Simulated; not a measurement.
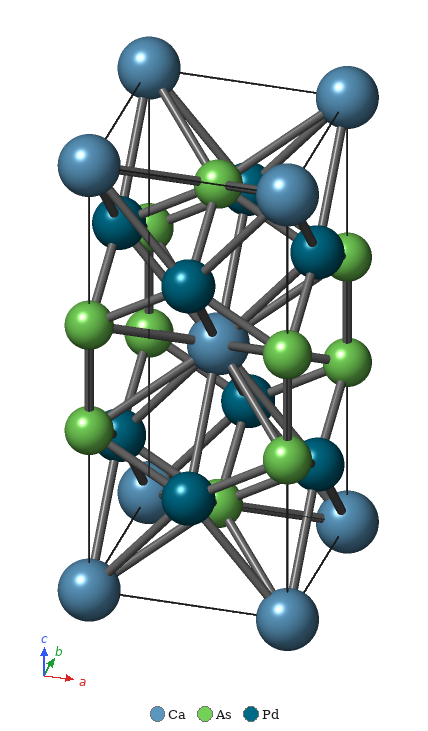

The image is a ball-and-stick drawing of a crystal, viewed from a general direction. The frame is the conventional unit cell; atoms at its boundary are shown with their periodic copies.

Cell parameters: a = 4.455 Å, b = 4.455 Å, c = 10.485 Å, α = 90.00°, β = 90.00°, γ = 90.00°.

Which compound is drawn?

CaAs2Pd2. The cell holds 2 Ca, 4 As, 4 Pd, counting shared atoms by their share.

Identify the Bravais lattice.

Body-centred tetragonal.

Identify the space group.

I4/mmm (No. 139), with Ca on 2a, As on 4e and Pd on 4d.

What are the neighbours of Ca?

Each Ca has eight As and eight Pd (about 3.4 Å to As, 3.4 Å to Pd).

Its origin is a structure listed in the Materials Project. It was relaxed at fixed volume with the program, DFT r2SCAN, scalar-relativistic, plane waves, PAW.

At this level of theory the cell isn't at rest (stretched, at -7 GPa), so its distances can differ from those at equilibrium, the more so the softer the solid.

Timing: the r2SCAN fixed-volume relaxation behind this (5 atoms in its input) took 89 s of wall time on 2 threads of virtual AMD Turin (Zen 5), with a peak memory of 1.3 GiB. The host was shared with other jobs. The program was a development build.
